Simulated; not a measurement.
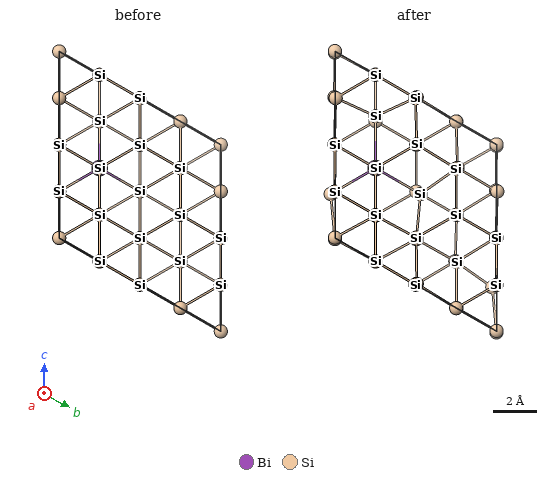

The structure of a defect cell of composition Si$_{31}$Bi before (left) and after (right) a relaxation, at one scale.

A ball-and-stick model of the cell of the calculation (origin shifted), seen along the a axis.

These are results of DFT PBEsol, scalar-relativistic, plane waves, PAW, not measurements. Set-up: plane-wave cutoff 420 eV; k-point mesh 2 × 2 × 2; occupations gaussian; smearing width 0.02 eV; mesh shifted by (0.5, 0.5, 0.5); collinear spin; atoms relaxed in a fixed cell; force threshold 0.03 eV/Å; at most 40 steps.

Q: Summarise the run.

A: Over 2 accepted moves (3 points after the start) the energy falls by 1.867 eV per cell of the calculation. Largest force component: 2.3 eV/Å at the start, 0.027 eV/Å at the end. 1 step only repeated the SCF at the same geometry. The largest moves, 0.26 Å, are those of Si atoms. Bi stays in place. The lattice vectors keep their values. Some distances before and after: Bi–Si 2.353 → 2.614 Å, Si–Si 2.353 → 2.327 Å. Bond angles that change, for instance: Si–Si–Si 109.5° → 103.2°, Bi–Si–Si 109.5° → 103.9°, Si–Si–Si 109.5° → 114.5°.

Timing: the PBEsol relaxation behind this (32 atoms in its input) took 30 s of wall time on 8 threads of Arm Neoverse V1, with a peak memory of 1.6 GiB. Command: `dft run input.yaml --threads 8 --pin off --max-ram 16384MiB --backend cpu --events-out ev --progress --plain --runs-dir out`. The host was shared, so the time is rough. The program was a development build.
